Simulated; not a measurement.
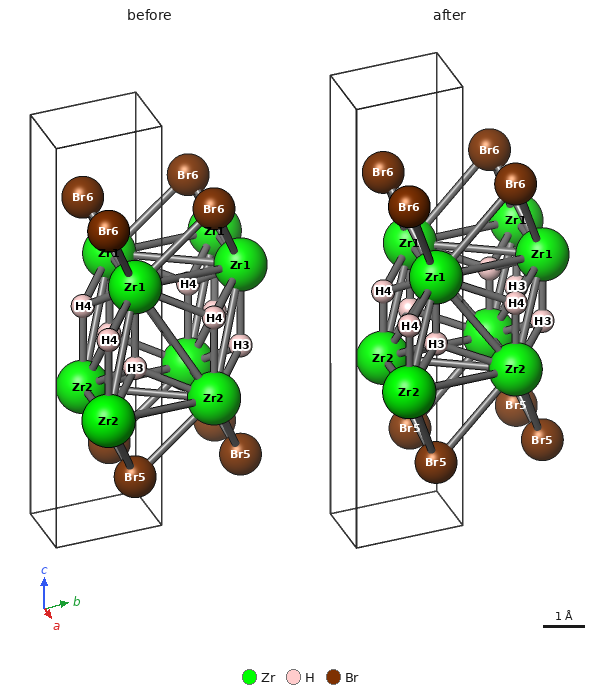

Left: solid ZrHBr (set up in P-3m1) in its unrelaxed database cell. Right: the same structure after one change, at the same scale. The picture is a ball-and-stick view of the cell of the calculation, repeated 2 × 2 × 1 with one cell outlined, seen slightly off an axis.

All numbers below come from DFT PBEsol, scalar-relativistic, plane waves, PAW. (plane-wave cutoff 420 eV; k-point mesh 12 × 12 × 4; occupations gaussian; smearing width 0.1 eV; no spin polarisation)

> What distinguishes the right structure from the left one?

The cell is strained by +9.9 % along c and +0.9 % across it (volume +11.8 %) and atoms are displaced by up to 0.39 Å (root mean square over those that move 0.27 Å) relative to the cell: Br6 0.20 Å along −c, H4 0.18 Å along −c, Zr2 0.39 Å along +c. No relaxation follows.

> How do the computed properties respond?

It costs 329 meV per atom. The pressure goes from −4.2 to −1.8 GPa. The principal stresses (compression positive) are −0.5 GPa along c and −2.5 GPa across it. The largest forces, 5.2 eV/Å, act on Zr1 and Zr2; on Zr1 it points along +c. The forces point partly back along the displacements (cosine −0.70). It is metallic before and after. Near-neighbour distances before and after: Zr–Zr 3.556 → 3.174 Å, H–Zr 2.070 → 1.701 Å, Br–Zr 2.763 → 3.049 Å, Zr–Zr 3.451 → 3.481 Å. The space group stays P-3m1 (No. 164).

Timing: of two timed runs behind this (PBEsol single point; inputs of 6 atoms), the shorter took 6.6 s of wall time and the longer 11 s, on one thread (processor not recorded). Launch command: `dft run input.yaml --threads 1 --pin off --max-ram 1331MiB --backend cpu --events-out ev --progress --plain --runs-dir out`. The program was a development build.
